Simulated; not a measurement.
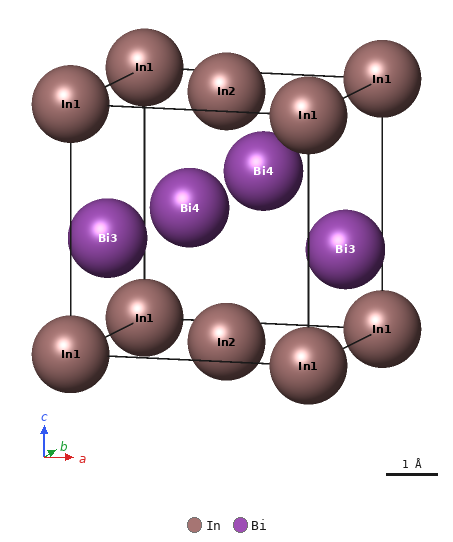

**Figure 1.** The input geometry of run A (spheres-only view of the cell of the calculation, seen slightly off an axis; atoms are numbered from 1 in the order of the input).

## InBi: a changed input and its effect

System: InBi (P4/nmm, 4 atoms in the cell).
Method of run A: DFT, PBE, dispersion d3bj, plane waves, PAW, no spin polarisation.

The structure derives from an entry of the Crystallography Open Database. Text and figures count atoms from 1; the logs count them from 0 in places.

## Input, run A
```yaml
crystal:
  lattice:
    - [4.9688472363, 0.0, 0.0]
    - [0.0, 4.9688472363, 0.0]
    - [0.0, 0.0, 5.0532300823]
  atoms:
    - { symbol: In, position: [0.0, 0.0, 0.0] }
    - { symbol: In, position: [0.5, 0.5, 0.0] }
    - { symbol: Bi, position: [0.0, 0.5, 0.3911997991] }
    - { symbol: Bi, position: [0.5, 0.0, 0.6088002009] }
basis:
  ecutwfc: 420
kpoints:
  mp_grid: { grid: [8, 8, 10] }
hamiltonian:
  xc: pbe
  dispersion: d3bj
scf:
  occupations: { method: gaussian, width: 0.1 }
output:
  forces: true
  eigenvalues: true
  stress: true
```

Command:
```bash
dft run input.yaml --threads 1 --pin off --max-ram 2560MiB --backend cpu --events-out ev --progress --plain --runs-dir out
```

Hardware: 1 thread of AMD EPYC (Zen 5), 16 GiB of memory available, shared host.

## Output, shortened to warnings, some set-up lines, iterations and results (run A)
```
Basis set: ecut = 420 eV, 2469 PW (Γ), exchange–correlation on 72×72×72 points (8 copies of the dense FFT grid, shifted against one another)
Symmetry: 16 space group operations
k-points: 90 of 640
Initial density: superposition of atomic densities (neutral atoms: chi_scale 0, normalization atom), corrected by the library's trained network
[...]
SCF iter   1: F=—  HF=-35990.369510 eV  |F-HF|=—  |Δ(HF+E_count)|=         —  Δρ=1.50e-3  dr2=5.98e-3  ethr=1.77e-3  ⟨swp⟩=7.3  Hψ=13793  notcnv=0
SCF iter   2: F=—  HF=-35990.367308 eV  |F-HF|=—  |Δ(HF+E_count)|=   2.20e-3  Δρ=8.84e-4  dr2=2.16e-3  ethr=1.07e-5  ⟨swp⟩=2.0  Hψ=5851  notcnv=0
SCF iter   3: F=—  HF=-35990.367148 eV  |F-HF|=—  |Δ(HF+E_count)|=   1.60e-4  Δρ=3.11e-4  dr2=2.02e-4  ethr=3.86e-6  ⟨swp⟩=2.0  Hψ=3381  notcnv=0
SCF iter   4: F=—  HF=-35990.367105 eV  |F-HF|=—  |Δ(HF+E_count)|=   4.30e-5  Δρ=1.21e-4  dr2=1.78e-5  ethr=3.61e-7  ⟨swp⟩=2.3  Hψ=4056  notcnv=0  defer=1
SCF iter   5: F=—  HF=-35990.367066 eV  |F-HF|=—  |Δ(HF+E_count)|=   3.92e-5  Δρ=2.11e-5  dr2=5.73e-7  ethr=3.18e-8  ⟨swp⟩=2.0  Hψ=5454  notcnv=0  defer=1
SCF iter   6: F=—  HF=-35990.367066 eV  |F-HF|=—  |Δ(HF+E_count)|=   5.58e-7  Δρ=9.99e-6  dr2=1.05e-7  ethr=1.79e-10  ⟨swp⟩=9.1  Hψ=14672  notcnv=0
SCF iter   7: F=-35990.367067 eV  HF=-35990.367067 eV  |F-HF|=1.16e-10  |Δ(HF+E_count)|=   1.61e-8  Δρ=1.87e-6  dr2=7.27e-9  ethr=1.79e-10  ⟨swp⟩=4.0  Hψ=9374  notcnv=0
SCF 1 converged in 7 iterations: F = -35990.367067 eV  dr2 = 7.27e-9
SCF converged after 7 iterations
Free energy (F): -35990.367067 eV
Harris-Foulkes:  -35990.367067 eV  (|F-HF|=1.16e-10)
Internal energy: -35990.362825 eV  (E = F + TS)
E sigma→0 (E₀):  -35990.364946 eV
Entropy (-TS):   -0.004242 eV (-1.060 meV/atom)
Fermi energy:    9.646291 eV
--- Per-component energies (eV) ---
  E_band       = -276.442285
  E_kinetic    = 1086.062463
  E_local      = -5289.668531  (includes V_loc(G=0)·N_el)
  E_nonlocal   = 1851.280782
  E_hartree    = 1866.948946
  E_xc         = -733.458385
  E_vxc        = -487.030636  (∫ρ·V_xc dr)
  E_paw        = -29631.180558  (= ΣΔE_a)
  E_vpaw       = -1170.981438  (= ΣTr[D̂ρ^β])
  E_aug_tail   = -0.000810  (compensation charges beyond the density's cutoff)
  E_ewald      = -5138.795939
  E_disp       = -1.550793  (pairwise vdW)
  E_smearing   = -0.004242  (= −TS)
  E_closure    = 0.000000  (closes the sum)
  Σ components = -35990.367067   (vs F -35990.367067, Δ=0.00e0)
--- Forces (eV/Å), atoms counted from 1 ---
  atom   1  In     0.00000000     0.00000000     0.00000000
  atom   2  In     0.00000000     0.00000000     0.00000000
  atom   3  Bi     0.00000000     0.00000000    -0.01461454
  atom   4  Bi     0.00000000     0.00000000     0.01461454
  max |Σ_I F_I| component: 0.00e0 eV/Å
--- Stress (GPa, compression-positive) ---
       -2.035728       0.000000       0.000000
        0.000000      -2.035728       0.000000
        0.000000       0.000000      -2.028797
  P = ⅓ Tr σ = -2.0334 GPa (-20.334 kbar)
```

For run B the input was changed thus:
```diff
-    - [4.9688472363, 0.0, 0.0]
-    - [0.0, 4.9688472363, 0.0]
-    - [0.0, 0.0, 5.0532300823]
+    - [4.9795150714, 0.0, 0.0]
+    - [0.0, 4.9795150714, 0.0]
+    - [0.0, 0.0, 5.1825498115]
-    - { symbol: Bi, position: [0.0, 0.5, 0.3911997991] }
-    - { symbol: Bi, position: [0.5, 0.0, 0.6088002009] }
+    - { symbol: Bi, position: [0.0, 0.5, 0.3814312887] }
+    - { symbol: Bi, position: [0.5, 0.0, 0.6185687113] }
+  symmetry: { detect: false }
-  dispersion: d3bj
+  convergence: { dr2_threshold: 0.0001 }
```

How does run B compare with run A?

The total energies belong to different models, so their difference says nothing on which is more stable or more accurate. The pressure goes from −2.03 to −0.83 GPa. The volume per atom goes from 31.19 to 32.13 Å³. The SCF takes 6 iterations against 7. The irreducible k-points go from 90 to 324. The plane waves at Γ go from 2469 to 2541. On the same kind of shared host run B took about 5.2 times as long.

## Output, shortened to warnings, some set-up lines, iterations and results (run B)
```
Warning: scf.convergence.dr2_threshold = 1e-4 eV is looser than this run's default, which is 1e-7 eV or tighter. The error in the forces grows as the threshold's square root, so leave the key out unless less accurate forces are enough
Warning: output.stress: scf.convergence.dr2_threshold = 1e-4 eV is looser than the 4e-10 eV advised for a printed stress (1e-10 eV for each atom of the cell: 4). What an SCF threshold leaves in a stress goes as its square root, and in the free energy as the threshold itself, and one threshold admits the most on a small cell: of the crystals measured, under no hybrid functional and no lock of the …
Basis set: ecut = 420 eV, 2541 PW (Γ), exchange–correlation on 72×72×72 points (8 copies of the dense FFT grid, shifted against one another)
Symmetry: 1 space group operations
k-points: 324 of 640 (time reversal used)
Initial density: superposition of atomic densities (neutral atoms: chi_scale 0, normalization atom), corrected by the library's trained network
[...]
SCF iter   1: F=—  HF=-35988.809115 eV  |F-HF|=—  |Δ(HF+E_count)|=         —  Δρ=1.54e-3  dr2=7.51e-3  ethr=1.77e-3  ⟨swp⟩=7.0  Hψ=49308  notcnv=0
SCF iter   2: F=—  HF=-35988.806707 eV  |F-HF|=—  |Δ(HF+E_count)|=   2.41e-3  Δρ=9.03e-4  dr2=2.74e-3  ethr=1.34e-5  ⟨swp⟩=2.0  Hψ=20233  notcnv=0
SCF iter   3: F=—  HF=-35988.806416 eV  |F-HF|=—  |Δ(HF+E_count)|=   2.92e-4  Δρ=3.14e-4  dr2=2.37e-4  ethr=4.90e-6  ⟨swp⟩=2.0  Hψ=12173  notcnv=0
SCF iter   4: F=-35988.806354 eV  HF=-35988.806363 eV  |F-HF|=8.88e-6  |Δ(HF+E_count)|=   5.23e-5  Δρ=1.27e-4  dr2=2.20e-5  ethr=4.23e-7  ⟨swp⟩=2.0  Hψ=13234  notcnv=0
SCF iter   5: F=-35988.806363 eV  HF=-35988.806362 eV  |F-HF|=3.74e-7  |Δ(HF+E_count)|=   1.19e-6  Δρ=2.38e-5  dr2=1.02e-6  ethr=3.93e-8  ⟨swp⟩=2.0  Hψ=19630  notcnv=0
SCF iter   6: F=-35988.806363 eV  HF=-35988.806363 eV  |F-HF|=2.66e-8  |Δ(HF+E_count)|=   5.73e-7  Δρ=1.08e-5  dr2=1.81e-7  ethr=1.83e-9  ⟨swp⟩=5.1  Hψ=34098  notcnv=0
SCF 1 converged in 6 iterations: F = -35988.806363 eV  dr2 = 1.81e-7
SCF converged after 6 iterations
Free energy (F): -35988.806363 eV
Harris-Foulkes:  -35988.806363 eV  (|F-HF|=2.66e-8)
Internal energy: -35988.802068 eV  (E = F + TS)
E sigma→0 (E₀):  -35988.804215 eV
Entropy (-TS):   -0.004295 eV (-1.074 meV/atom)
Fermi energy:    9.220946 eV
--- Per-component energies (eV) ---
  E_band       = -298.367946
  E_kinetic    = 1085.232516
  E_local      = -5394.363272  (includes V_loc(G=0)·N_el)
  E_nonlocal   = 1851.232874
  E_hartree    = 1908.559244
  E_xc         = -732.796441
  E_vxc        = -486.159901  (∫ρ·V_xc dr)
  E_paw        = -29631.454761  (= ΣΔE_a)
  E_vpaw       = -1171.442057  (= ΣTr[D̂ρ^β])
  E_aug_tail   = -0.000806  (compensation charges beyond the density's cutoff)
  E_ewald      = -5075.211422
  E_smearing   = -0.004295  (= −TS)
  E_closure    = -0.000000  (closes the sum)
  Σ components = -35988.806363   (vs F -35988.806363, Δ=0.00e0)
--- Forces (eV/Å), atoms counted from 1 ---
  atom   1  In    -0.00000038    -0.00000016     0.00000007
  atom   2  In     0.00000009     0.00000008    -0.00000035
  atom   3  Bi    -0.00000012    -0.00000019    -0.00890555
  atom   4  Bi     0.00000046     0.00000023     0.00890646
  max |Σ_I F_I| component: 6.39e-7 eV/Å
--- Stress (GPa, compression-positive) ---
       -0.823630      -0.000001      -0.000000
       -0.000001      -0.823630      -0.000000
       -0.000000      -0.000000      -0.851448
  P = ⅓ Tr σ = -0.8329 GPa (-8.329 kbar)
```

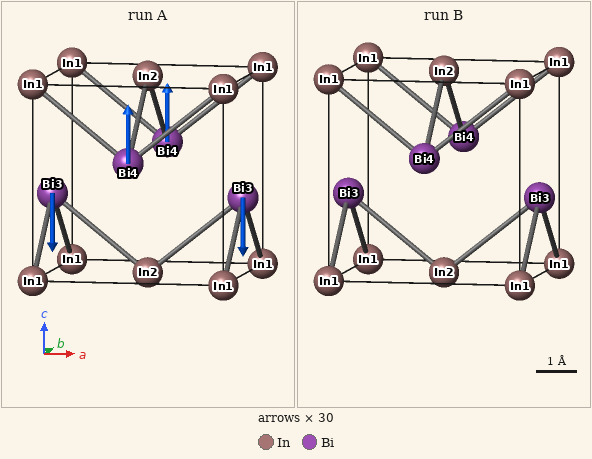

**Figure 2.** The two input geometries at one scale (ball-and-stick view of the cell of the calculation, seen slightly off an axis). The blue arrows on the first give the shifts of the atoms relative to the cell, magnified 30 times. The largest moves relative to the cell, 0.051 Å, are those of Bi3 and Bi4. In stays in place. Cell: a = b 4.969 → 4.980 Å (+0.2 %), c 5.053 → 5.183 Å (+2.6 %). Volume +3.0 %. Among the contacts that change: In1–Bi3 3.175 → 3.179 Å.

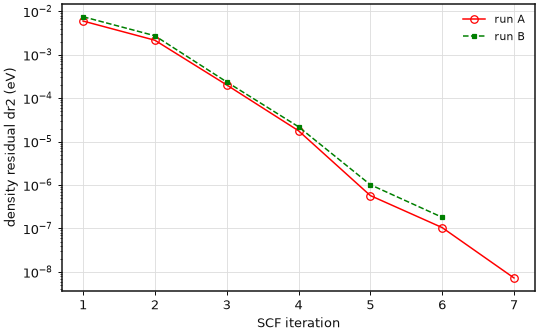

**Figure 3.** Convergence of the two runs: density residual dr2 against the SCF iteration. Run A takes 7 iterations in all, and run B takes 6.

## The two runs side by side

```csv
quantity,run A,run B
outcome,converged,converged
free energy per atom (eV),−8997.5918,−8997.2016
"energy per atom, smearing taken to zero (eV)",−8997.5912,−8997.2011
gap on the mesh (eV),0.00,0.00
pressure (GPa),−2.03,−0.83
volume per atom (Å³),31.19,32.13
largest force (eV/Å),0.015,0.009
SCF iterations,7,6
irreducible k-points,90,324
plane waves at Γ,2469,2541
wall time (shared host),5.7 s,29 s
```

For both runs: Spin–orbit coupling is left out, which matters for Bi. For run B: These settings are looser than, or depart from, a standard set-up, so the numbers are not reference values for this system. Warnings: the SCF threshold is loose for the printed forces; the SCF threshold is looser than advised for the printed stress.
